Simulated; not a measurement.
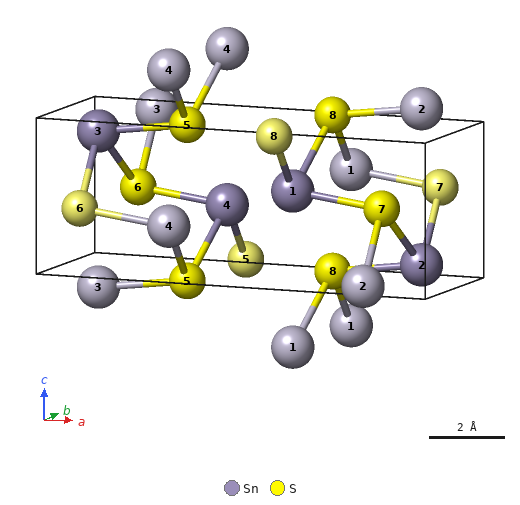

Figure 1. The structure as given in the input (ball-and-stick view of the cell of the calculation, seen slightly off an axis; neighbours outside the cell are drawn fainter; atoms are numbered from 1 in the order of the input). Near neighbours in the crystal (not all of them lie inside the picture): Sn has 3 S at 2.61 to 2.72 Å; S has 3 Sn at 2.61 to 2.72 Å.

**Geometry relaxation, with input and output: SnS (part 1 of 2)**

System: SnS (Pnma, 8 atoms in the cell).
Method: DFT PBE, scalar-relativistic, plane waves, PAW, no spin polarisation.

The structure comes from a database or a generator, so it may or may not be a known phase. Figures and captions count atoms from 1; the log counts them from 0 in places.

Input file
```yaml
crystal:
  lattice:
    - [11.31999969, 0.0, 0.0]
    - [0.0, 4.05000019, 0.0]
    - [0.0, 0.0, 4.2420001]
  atoms:
    - { symbol: Sn, position: [0.62200001, 0.25, 0.5981] }
    - { symbol: Sn, position: [0.87799999, 0.75, 0.0981] }
    - { symbol: Sn, position: [0.12200001, 0.25, 0.9019] }
    - { symbol: Sn, position: [0.37799999, 0.75, 0.4019] }
    - { symbol: S, position: [0.35070002, 0.25, 0.97900001] }
    - { symbol: S, position: [0.14929998, 0.75, 0.47900001] }
    - { symbol: S, position: [0.85070002, 0.25, 0.52099999] }
    - { symbol: S, position: [0.64929998, 0.75, 0.02099999] }
basis:
  ecutwfc: 420
kpoints:
  mp_grid: { grid: [4, 8, 6] }
hamiltonian:
  xc: pbe
scf:
  occupations: { method: gaussian, width: 0.02 }
output:
  forces: true
  stress: true
  eigenvalues: true
  write_density: true
  write_potential: true
  elf: true
  volumetric_format: npy
relax:
  adjacent_minimum: "off"
  f_tol: 0.01
  max_steps: 80
  cell: { stress_tol: 0.05 }
```

Hardware: 1 thread of Arm Neoverse V1, 24 GiB of memory available, shared host.

Launch command:
```bash
dft run input.yaml --threads 1 --pin off --max-ram 2560MiB --backend cpu --events-out ev --progress --plain --runs-dir out
```

What the program printed
```
Engine: dft, aarch64-unknown-linux-gnu
Pseudopotentials: kind: paw
Pseudopotential: Sn, paw, valence charge 14, recommended cutoff 420 eV (normal), Sn.paw
Pseudopotential: S, paw, valence charge 6, recommended cutoff 420 eV (normal), S.paw
Functional definition: PBE
  parameter kappa = 0.804
  parameter beta = 0.06672455060314922
  exchange = pbe_x(kappa = kappa, mu = beta*pi^2/3)
  correlation = pbe_c(beta = beta)
Crystal: 8 atoms, lattice volume = 194.479 Å³
Basis set: ecut = 420 eV, 3787 PW (Γ), exchange–correlation on 160×60×60 points (8 copies of the dense FFT grid, shifted against one another)
Bands: 48, of which v1, the nominal top of the filled ones, is band 40 counted from 1 (39 counted from 0)
Symmetry: 8 space group operations
Space group: Pnma (ITA 62), of the structure as read, at distance tolerance 5.8e-5 Å
k-points: 60 of 192
Non-local potential: Sn, projectors of the file, l = 0: 2, l = 1: 2, l = 2: 2, l = 3: 2
Non-local potential: S, projectors of the file, l = 0: 2, l = 1: 2, l = 2: 2
PAW form: soft (Blöchl's): semilocal exchange-correlation on the pseudo side does not see the compensation charge
PAW one-centre angular grid: Sn, 590 points (default); XC on 64 Gauss nodes
PAW one-centre angular grid: S, 110 points (default); XC on 64 Gauss nodes
Initial density: superposition of atomic densities (neutral atoms: chi_scale 0, normalization atom), corrected by the library's trained network
Initial wavefunctions: pseudopotential atomic-orbital guess
Functional: x = pbe(κ = 0.804, μ = 0.2195149727645171), c = pbe(β = 0.06672455060314922)
SCF iter   1: F=—  HF=-27708.691279 eV  |F-HF|=—  |Δ(HF+E_count)|=         —  Δρ=1.59e-3  dr2=6.55e-3  ethr=1.77e-3  ⟨swp⟩=7.6  Hψ=12108  notcnv=0  defer=4
preconditioner: auto → Resta (q_TF=auto, 2.353 Å⁻¹)  ε∞=3.2  [insulator: Δε(μ)=0.887 eV  Ē_g=16.210 eV  σ=0.020 eV  W_gap=1.00  n_scr=48 (ndim 8)  ℏωp=23.8 eV  f_vac=0.000  D(μ)=0.00/eV (n_scr^D=0)  ε∞_Penn≈3.2]
SCF iter   2: F=—  HF=-27708.688050 eV  |F-HF|=—  |Δ(HF+E_count)|=   3.23e-3  Δρ=7.15e-4  dr2=7.21e-4  ethr=8.19e-6  ⟨swp⟩=2.4  Hψ=6127  notcnv=0  defer=175
SCF iter   3: F=—  HF=-27708.688329 eV  |F-HF|=—  |Δ(HF+E_count)|=   2.79e-4  Δρ=3.60e-4  dr2=1.63e-4  ethr=9.02e-7  ⟨swp⟩=2.9  Hψ=5234  notcnv=0  defer=175
SCF iter   4: F=—  HF=-27708.688512 eV  |F-HF|=—  |Δ(HF+E_count)|=   1.83e-4  Δρ=7.17e-5  dr2=8.17e-6  ethr=2.03e-7  ⟨swp⟩=2.0  Hψ=3709  notcnv=0  defer=175
SCF iter   5: F=—  HF=-27708.688453 eV  |F-HF|=—  |Δ(HF+E_count)|=   5.95e-5  Δρ=1.17e-5  dr2=2.39e-7  ethr=1.02e-8  ⟨swp⟩=2.9  Hψ=5025  notcnv=0  defer=175
SCF iter   6: F=-27708.688453 eV  HF=-27708.688453 eV  |F-HF|=1.08e-8  |Δ(HF+E_count)|=   1.32e-7  Δρ=3.57e-6  dr2=1.91e-8  ethr=1.25e-10  ⟨swp⟩=14.1  Hψ=21142  notcnv=0
SCF 1 converged in 6 iterations: F = -27708.688453 eV  dr2 = 1.91e-8
  greatest PAW one-centre occupation: 0.992 electrons in one spin orbital (limit 2), on the Sn atom at site 3 (counted from 0), in its partial waves of l = 2
relax step   1: F+E_penalty+E_count = -27708.68845285 eV  Δ(F+E_penalty+E_count) = +0.000e0 eV  max|allowed force component| = 1.036e-1 eV/Å  Δτ_max = 0.0000 Å  P = +1.452 GPa  Ω = 194.479 Å³  (6 SCF iters, dr2 threshold 1.00e-7 eV, accepted)
Crystal: 8 atoms, lattice volume = 214.692 Å³
Basis set: ecut = 420 eV, 4165 PW (Γ), exchange–correlation on 160×60×60 points (8 copies of the dense FFT grid, shifted against one another)
Initial density: handed on by an earlier stage of this run
Initial wavefunctions: those handed on with the density
iter 1 solved again at ethr=5.34e-5 eV; its pass at ethr=3.10e-3 eV (dr2=4.28e-2 eV) is discarded
SCF iter   1: F=—  HF=-27708.695628 eV  |F-HF|=—  |Δ(HF+E_count)|=         —  Δρ=3.87e-3  dr2=4.34e-2  ethr=5.34e-5  ⟨swp⟩=2.6  Hψ=16979  notcnv=0
preconditioner: auto → Resta (q_TF=auto, 2.314 Å⁻¹)  ε∞=3.0  [insulator: Δε(μ)=1.227 eV  Ē_g=16.080 eV  σ=0.020 eV  W_gap=1.00  n_scr=48 (ndim 8)  ℏωp=22.7 eV  f_vac=0.001  D(μ)=0.00/eV (n_scr^D=0)  ε∞_Penn≈3.0]
SCF iter   2: F=—  HF=-27708.688773 eV  |F-HF|=—  |Δ(HF+E_count)|=   6.86e-3  Δρ=2.02e-3  dr2=7.93e-3  ethr=5.34e-5  ⟨swp⟩=3.4  Hψ=4824  notcnv=0
SCF iter   3: F=—  HF=-27708.688565 eV  |F-HF|=—  |Δ(HF+E_count)|=   2.08e-4  Δρ=5.25e-4  dr2=7.42e-4  ethr=9.91e-6  ⟨swp⟩=2.2  Hψ=4187  notcnv=0
SCF iter   4: F=—  HF=-27708.688510 eV  |F-HF|=—  |Δ(HF+E_count)|=   5.49e-5  Δρ=1.19e-4  dr2=3.77e-5  ethr=9.27e-7  ⟨swp⟩=2.0  Hψ=3779  notcnv=0
SCF iter   5: F=—  HF=-27708.688529 eV  |F-HF|=—  |Δ(HF+E_count)|=   1.93e-5  Δρ=3.75e-5  dr2=5.04e-6  ethr=4.71e-8  ⟨swp⟩=2.9  Hψ=5141  notcnv=0
SCF iter   6: F=-27708.688531 eV  HF=-27708.688530 eV  |F-HF|=1.15e-7  |Δ(HF+E_count)|=   1.47e-6  Δρ=1.07e-5  dr2=3.06e-7  ethr=1.00e-9  ⟨swp⟩=13.2  Hψ=26944  notcnv=0
the search or the solves at the SCF's close seem to have found levels that the self-consistency loop had missed (the run counts 1). By its estimate they hold under 1e-12 electrons; where the run keeps them, the occupations were computed again with them
SCF 2 converged in 6 iterations: F = -27708.688531 eV  dr2 = 3.06e-7
relax step   2: F+E_penalty+E_count = -27708.68853060 eV  Δ(F+E_penalty+E_count) = -7.776e-5 eV  max|allowed force component| = 6.212e-2 eV/Å  Δτ_max = 0.0944 Å  P = -1.168 GPa  Ω = 214.692 Å³  energy of the carried Pulay correction = -3.616e-3 eV  (6 SCF iters, dr2 threshold 8.00e-7 eV, accepted)
Crystal: 8 atoms, lattice volume = 206.724 Å³
Basis set: ecut = 420 eV, 4017 PW (Γ), exchange–correlation on 160×60×60 points (8 copies of the dense FFT grid, shifted against one another)
iter 1 solved again at ethr=1.53e-5 eV; its pass at ethr=3.10e-3 eV (dr2=1.22e-2 eV) is discarded
SCF iter   1: F=—  HF=-27708.732053 eV  |F-HF|=—  |Δ(HF+E_count)|=         —  Δρ=2.54e-3  dr2=1.28e-2  ethr=1.53e-5  ⟨swp⟩=3.0  Hψ=15495  notcnv=0
preconditioner: auto → Resta (q_TF=auto, 2.329 Å⁻¹)  ε∞=3.1  [insulator: Δε(μ)=1.082 eV  Ē_g=16.104 eV  σ=0.020 eV  W_gap=1.00  n_scr=48 (ndim 8)  ℏωp=23.1 eV  f_vac=0.000  D(μ)=0.00/eV (n_scr^D=0)  ε∞_Penn≈3.1]
SCF iter   2: F=—  HF=-27708.730653 eV  |F-HF|=—  |Δ(HF+E_count)|=   1.40e-3  Δρ=1.35e-3  dr2=3.02e-3  ethr=1.53e-5  ⟨swp⟩=3.0  Hψ=5734  notcnv=0
SCF iter   3: F=—  HF=-27708.730720 eV  |F-HF|=—  |Δ(HF+E_count)|=   6.73e-5  Δρ=3.05e-4  dr2=2.26e-4  ethr=3.78e-6  ⟨swp⟩=2.0  Hψ=4080  notcnv=0
SCF iter   4: F=—  HF=-27708.730768 eV  |F-HF|=—  |Δ(HF+E_count)|=   4.72e-5  Δρ=6.63e-5  dr2=1.08e-5  ethr=2.83e-7  ⟨swp⟩=3.0  Hψ=5280  notcnv=0
SCF iter   5: F=—  HF=-27708.730773 eV  |F-HF|=—  |Δ(HF+E_count)|=   5.78e-6  Δρ=2.17e-5  dr2=1.37e-6  ethr=1.36e-8  ⟨swp⟩=2.2  Hψ=4325  notcnv=0
SCF iter   6: F=-27708.730774 eV  HF=-27708.730774 eV  |F-HF|=5.20e-8  |Δ(HF+E_count)|=   5.00e-7  Δρ=5.94e-6  dr2=9.57e-8  ethr=1.00e-9  ⟨swp⟩=12.4  Hψ=23212  notcnv=0
SCF 3 converged in 6 iterations: F = -27708.730774 eV  dr2 = 9.57e-8
relax step   3: F+E_penalty+E_count = -27708.73077391 eV  Δ(F+E_penalty+E_count) = -4.224e-2 eV  max|allowed force component| = 6.044e-2 eV/Å  Δτ_max = 0.0572 Å  P = -0.267 GPa  Ω = 206.724 Å³  energy of the carried Pulay correction = -2.234e-3 eV  (6 SCF iters, dr2 threshold 8.00e-7 eV, accepted)
Crystal: 8 atoms, lattice volume = 203.375 Å³
Basis set: ecut = 420 eV, 3981 PW (Γ), exchange–correlation on 160×60×60 points (8 copies of the dense FFT grid, shifted against one another)
iter 1 solved again at ethr=1.48e-5 eV; its pass at ethr=3.10e-3 eV (dr2=1.19e-2 eV) is discarded
SCF iter   1: F=—  HF=-27708.735932 eV  |F-HF|=—  |Δ(HF+E_count)|=         —  Δρ=2.67e-3  dr2=1.17e-2  ethr=1.48e-5  ⟨swp⟩=2.8  Hψ=15476  notcnv=0
preconditioner: auto → Resta (q_TF=auto, 2.335 Å⁻¹)  ε∞=3.1  [insulator: Δε(μ)=1.011 eV  Ē_g=16.118 eV  σ=0.020 eV  W_gap=1.00  n_scr=48 (ndim 8)  ℏωp=23.3 eV  f_vac=0.000  D(μ)=0.00/eV (n_scr^D=0)  ε∞_Penn≈3.1]
SCF iter   2: F=—  HF=-27708.734811 eV  |F-HF|=—  |Δ(HF+E_count)|=   1.12e-3  Δρ=1.44e-3  dr2=2.92e-3  ethr=1.46e-5  ⟨swp⟩=3.0  Hψ=5004  notcnv=0
SCF iter   3: F=—  HF=-27708.734932 eV  |F-HF|=—  |Δ(HF+E_count)|=   1.20e-4  Δρ=2.77e-4  dr2=1.71e-4  ethr=3.65e-6  ⟨swp⟩=2.0  Hψ=3855  notcnv=0
SCF iter   4: F=—  HF=-27708.734851 eV  |F-HF|=—  |Δ(HF+E_count)|=   8.08e-5  Δρ=5.86e-5  dr2=7.30e-6  ethr=2.13e-7  ⟨swp⟩=2.9  Hψ=5193  notcnv=0
SCF iter   5: F=—  HF=-27708.734853 eV  |F-HF|=—  |Δ(HF+E_count)|=   2.22e-6  Δρ=1.69e-5  dr2=7.35e-7  ethr=9.12e-9  ⟨swp⟩=2.9  Hψ=5239  notcnv=0
SCF iter   6: F=-27708.734853 eV  HF=-27708.734853 eV  |F-HF|=1.49e-8  |Δ(HF+E_count)|=   2.43e-7  Δρ=4.66e-6  dr2=4.92e-8  ethr=7.52e-10  ⟨swp⟩=12.0  Hψ=23212  notcnv=0
SCF 4 converged in 6 iterations: F = -27708.734853 eV  dr2 = 4.92e-8
relax step   4: F+E_penalty+E_count = -27708.73485337 eV  Δ(F+E_penalty+E_count) = -4.079e-3 eV  max|allowed force component| = 6.639e-2 eV/Å  Δτ_max = 0.0540 Å  P = +0.021 GPa  Ω = 203.375 Å³  energy of the carried Pulay correction = -1.637e-3 eV  (6 SCF iters, dr2 threshold 6.02e-7 eV, accepted)
Crystal: 8 atoms, lattice volume = 203.759 Å³
Basis set: ecut = 420 eV, 3993 PW (Γ), exchange–correlation on 160×60×60 points (8 copies of the dense FFT grid, shifted against one another)
iter 1 solved again at ethr=7.17e-6 eV; its pass at ethr=3.10e-3 eV (dr2=5.74e-3 eV) is discarded
SCF iter   1: F=—  HF=-27708.742640 eV  |F-HF|=—  |Δ(HF+E_count)|=         —  Δρ=2.19e-3  dr2=5.49e-3  ethr=7.17e-6  ⟨swp⟩=2.8  Hψ=16733  notcnv=0
preconditioner: auto → Resta (q_TF=auto, 2.335 Å⁻¹)  ε∞=3.1  [insulator: Δε(μ)=1.060 eV  Ē_g=16.156 eV  σ=0.020 eV  W_gap=1.00  n_scr=48 (ndim 8)  ℏωp=23.3 eV  f_vac=0.000  D(μ)=0.00/eV (n_scr^D=0)  ε∞_Penn≈3.1]
SCF iter   2: F=—  HF=-27708.742397 eV  |F-HF|=—  |Δ(HF+E_count)|=   2.42e-4  Δρ=1.17e-3  dr2=1.40e-3  ethr=6.87e-6  ⟨swp⟩=2.2  Hψ=5305  notcnv=0
SCF iter   3: F=—  HF=-27708.742671 eV  |F-HF|=—  |Δ(HF+E_count)|=   2.74e-4  Δρ=2.23e-4  dr2=8.76e-5  ethr=1.75e-6  ⟨swp⟩=2.1  Hψ=4090  notcnv=0
SCF iter   4: F=—  HF=-27708.742638 eV  |F-HF|=—  |Δ(HF+E_count)|=   3.31e-5  Δρ=4.35e-5  dr2=4.84e-6  ethr=1.09e-7  ⟨swp⟩=3.0  Hψ=5281  notcnv=0
SCF iter   5: F=—  HF=-27708.742640 eV  |F-HF|=—  |Δ(HF+E_count)|=   1.65e-6  Δρ=1.52e-5  dr2=4.27e-7  ethr=6.05e-9  ⟨swp⟩=3.0  Hψ=5280  notcnv=0
SCF iter   6: F=-27708.742640 eV  HF=-27708.742640 eV  |F-HF|=1.58e-8  |Δ(HF+E_count)|=   2.75e-7  Δρ=3.60e-6  dr2=3.06e-8  ethr=3.44e-10  ⟨swp⟩=11.7  Hψ=21812  notcnv=0
SCF 5 converged in 6 iterations: F = -27708.742640 eV  dr2 = 3.06e-8
relax step   5: F+E_penalty+E_count = -27708.74264000 eV  Δ(F+E_penalty+E_count) = -7.787e-3 eV  max|allowed force component| = 3.855e-2 eV/Å  Δτ_max = 0.0665 Å  P = +0.278 GPa  Ω = 203.759 Å³  energy of the carried Pulay correction = -1.706e-3 eV  (6 SCF iters, dr2 threshold 2.75e-7 eV, accepted)
Crystal: 8 atoms, lattice volume = 204.508 Å³
Basis set: ecut = 420 eV, 4001 PW (Γ), exchange–correlation on 160×60×60 points (8 copies of the dense FFT grid, shifted against one another)
iter 1 solved again at ethr=4.55e-6 eV; its pass at ethr=3.10e-3 eV (dr2=3.64e-3 eV) is discarded
SCF iter   1: F=—  HF=-27708.744749 eV  |F-HF|=—  |Δ(HF+E_count)|=         —  Δρ=1.70e-3  dr2=3.62e-3  ethr=4.55e-6  ⟨swp⟩=2.8  Hψ=15859  notcnv=0
preconditioner: auto → Resta (q_TF=auto, 2.333 Å⁻¹)  ε∞=3.1  [insulator: Δε(μ)=1.068 eV  Ē_g=16.131 eV  σ=0.020 eV  W_gap=1.00  n_scr=48 (ndim 8)  ℏωp=23.2 eV  f_vac=0.000  D(μ)=0.00/eV (n_scr^D=0)  ε∞_Penn≈3.1]
SCF iter   2: F=—  HF=-27708.744595 eV  |F-HF|=—  |Δ(HF+E_count)|=   1.55e-4  Δρ=8.91e-4  dr2=9.09e-4  ethr=4.52e-6  ⟨swp⟩=2.0  Hψ=5282  notcnv=0
SCF iter   3: F=—  HF=-27708.744766 eV  |F-HF|=—  |Δ(HF+E_count)|=   1.71e-4  Δρ=1.73e-4  dr2=4.71e-5  ethr=1.14e-6  ⟨swp⟩=2.0  Hψ=4020  notcnv=0
SCF iter   4: F=—  HF=-27708.744867 eV  |F-HF|=—  |Δ(HF+E_count)|=   1.01e-4  Δρ=2.92e-5  dr2=1.75e-6  ethr=5.89e-8  ⟨swp⟩=3.0  Hψ=5518  notcnv=0
SCF iter   5: F=-27708.744868 eV  HF=-27708.744868 eV  |F-HF|=1.23e-8  |Δ(HF+E_count)|=   9.42e-7  Δρ=7.60e-6  dr2=1.37e-7  ethr=5.41e-10  ⟨swp⟩=12.2  Hψ=23385  notcnv=0
SCF 6 converged in 5 iterations: F = -27708.744868 eV  dr2 = 1.37e-7
relax step   6: F+E_penalty+E_count = -27708.74486779 eV  Δ(F+E_penalty+E_count) = -2.228e-3 eV  max|allowed force component| = 8.085e-3 eV/Å  Δτ_max = 0.0449 Å  P = +0.036 GPa  Ω = 204.508 Å³  energy of the carried Pulay correction = -1.840e-3 eV  (5 SCF iters, dr2 threshold 4.32e-7 eV, accepted)
Crystal: 8 atoms, lattice volume = 204.902 Å³
iter 1 solved again at ethr=4.23e-7 eV; its pass at ethr=3.10e-3 eV (dr2=3.39e-4 eV) is discarded
SCF iter   1: F=—  HF=-27708.745417 eV  |F-HF|=—  |Δ(HF+E_count)|=         —  Δρ=4.39e-4  dr2=3.16e-4  ethr=4.23e-7  ⟨swp⟩=3.0  Hψ=15071  notcnv=0
preconditioner: auto → Resta (q_TF=auto, 2.332 Å⁻¹)  ε∞=3.1  [insulator: Δε(μ)=1.045 eV  Ē_g=16.125 eV  σ=0.020 eV  W_gap=1.00  n_scr=48 (ndim 8)  ℏωp=23.2 eV  f_vac=0.000  D(μ)=0.00/eV (n_scr^D=0)  ε∞_Penn≈3.1]
SCF iter   2: F=—  HF=-27708.745400 eV  |F-HF|=—  |Δ(HF+E_count)|=   1.75e-5  Δρ=2.40e-4  dr2=9.09e-5  ethr=3.96e-7  ⟨swp⟩=1.0  Hψ=2880  notcnv=0
SCF iter   3: F=—  HF=-27708.745457 eV  |F-HF|=—  |Δ(HF+E_count)|=   5.77e-5  Δρ=4.92e-5  dr2=6.03e-6  ethr=1.14e-7  ⟨swp⟩=2.2  Hψ=4069  notcnv=0
SCF iter   4: F=—  HF=-27708.745456 eV  |F-HF|=—  |Δ(HF+E_count)|=   1.12e-6  Δρ=1.11e-5  dr2=2.57e-7  ethr=7.54e-9  ⟨swp⟩=2.6  Hψ=5002  notcnv=0
SCF iter   5: F=-27708.745456 eV  HF=-27708.745456 eV  |F-HF|=6.33e-10  |Δ(HF+E_count)|=   1.46e-7  Δρ=3.25e-6  dr2=2.66e-8  ethr=5.23e-11  ⟨swp⟩=10.4  Hψ=18994  notcnv=0
SCF 7 converged in 5 iterations: F = -27708.745456 eV  dr2 = 2.66e-8
  greatest PAW one-centre occupation: 0.992 electrons in one spin orbital (limit 2), on the Sn atom at site 2 (counted from 0), in its partial waves of l = 2
relax step   7: F+E_penalty+E_count = -27708.74545649 eV  Δ(F+E_penalty+E_count) = -5.887e-4 eV  max|allowed force component| = 3.397e-3 eV/Å  Δτ_max = 0.0096 Å  P = -0.006 GPa  Ω = 204.902 Å³  energy of the carried Pulay correction = -1.911e-3 eV  (5 SCF iters, dr2 threshold 4.19e-8 eV, accepted)
Basis set: ecut = 420 eV, 3993 PW (Γ), exchange–correlation on 160×54×60 points (8 copies of the dense FFT grid, shifted against one another)
Initial wavefunctions: pseudopotential atomic-orbital guess (no wavefunctions were taken with the density)
iter 1 solved again at ethr=4.72e-7 eV; its pass at ethr=3.10e-3 eV (dr2=3.78e-4 eV) is discarded
SCF iter   1: F=—  HF=-27708.747438 eV  |F-HF|=—  |Δ(HF+E_count)|=         —  Δρ=5.10e-5  dr2=8.18e-7  ethr=4.72e-7  ⟨swp⟩=3.1  Hψ=19071  notcnv=0
preconditioner: auto → Resta (q_TF=auto, 2.332 Å⁻¹)  ε∞=3.1  [insulator: Δε(μ)=1.046 eV  Ē_g=16.126 eV  σ=0.020 eV  W_gap=1.00  n_scr=48 (ndim 8)  ℏωp=23.2 eV  f_vac=0.000  D(μ)=0.00/eV (n_scr^D=0)  ε∞_Penn≈3.1]
SCF iter   2: F=—  HF=-27708.747577 eV  |F-HF|=—  |Δ(HF+E_count)|=   1.40e-4  Δρ=2.52e-5  dr2=2.05e-7  ethr=1.02e-9  ⟨swp⟩=3.0  Hψ=5496  notcnv=0
SCF iter   3: F=—  HF=-27708.747578 eV  |F-HF|=—  |Δ(HF+E_count)|=   9.34e-7  Δρ=6.00e-6  dr2=1.44e-8  ethr=2.56e-10  ⟨swp⟩=2.2  Hψ=4379  notcnv=0
SCF iter   4: F=—  HF=-27708.747578 eV  |F-HF|=—  |Δ(HF+E_count)|=   5.33e-8  Δρ=4.21e-7  dr2=3.24e-10  ethr=1.79e-11  ⟨swp⟩=2.8  Hψ=5188  notcnv=0
SCF iter   5: F=-27708.747578 eV  HF=-27708.747578 eV  |F-HF|=7.28e-12  |Δ(HF+E_count)|=  1.89e-10  Δρ=1.36e-7  dr2=5.82e-11  ethr=1.00e-12  ⟨swp⟩=7.0  Hψ=14284  notcnv=0
SCF 8 converged in 5 iterations: F = -27708.747578 eV  dr2 = 5.82e-11
relax step   8: F+E_penalty+E_count = -27708.74757834 eV  Δ(F+E_penalty+E_count) = -2.122e-3 eV  max|allowed force component| = 3.697e-3 eV/Å  Δτ_max = 0.0000 Å  P = -0.005 GPa  Ω = 204.902 Å³  stress off target by 1.74e-2 GPa  SCF on the basis re-selected at this cell (its energy is not comparable with the rows above)  (5 SCF iters)
```

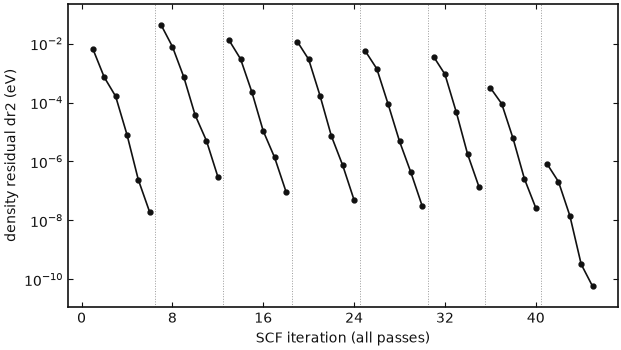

Figure 2. Convergence of the self-consistent field: density residual dr2 against the SCF iteration. The dotted lines part the SCF passes of the relaxation: geometry steps, rejected trials and re-solves on a re-selected basis. The 8 passes take 5 to 6 iterations each, 45 in all.

Timing: the PBE cell relaxation behind this (8 atoms in its input) took 6.5 min on one thread of Arm Neoverse V1. The machine was shared, so the time is rough. The program was a development build.
